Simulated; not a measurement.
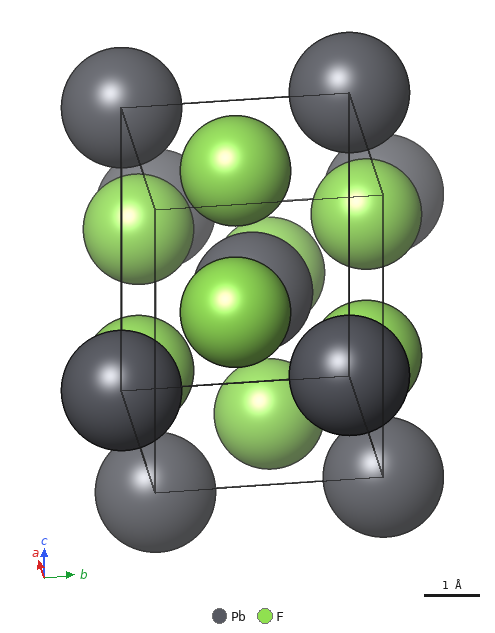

A space-filling picture of a crystal structure, seen from a general direction. The wireframe shows the conventional unit cell.

PbF$_{2}$, space group I4/mmm (No. 139), a = 4.20 Å, b = 4.20 Å, c = 5.76 Å, α = 90.00°, β = 90.00°, γ = 90.00°.

Level of theory and settings: unnamed code, DFT PBE+D3(BJ), scalar-relativistic, plane waves, PAW, wavefunction cutoff 420 eV, k-points about 0.23 Å⁻¹ apart, Gaussian smearing of 0.05 eV, no spin polarisation.

Question: What is the band gap, if any?

Answer: An insulator at this level, with a gap of 4.29 eV on the k-mesh (the true edges may lie between mesh points, so the gap can be somewhat smaller).

Question: Which way would the volume go on relaxing?

Answer: The computed pressure is 3.2 GPa (compressed: it would expand). The stress isn't hydrostatic: its largest component is 4.3 GPa in size.

The cell started as a structure as deposited in the Crystallography Open Database. The cell was then strained or its atoms displaced on purpose. The program was used for an electronic-structure calculation on it.

Run time: the PBE+D3(BJ) single point behind this (3 atoms in its input) took 3.1 s on one thread (processor not recorded). Launch command: `dft run input.yaml --threads 1 --pin off --max-ram 1228MiB --backend cpu --events-out ev --progress --plain --runs-dir out`. The program was a development build.
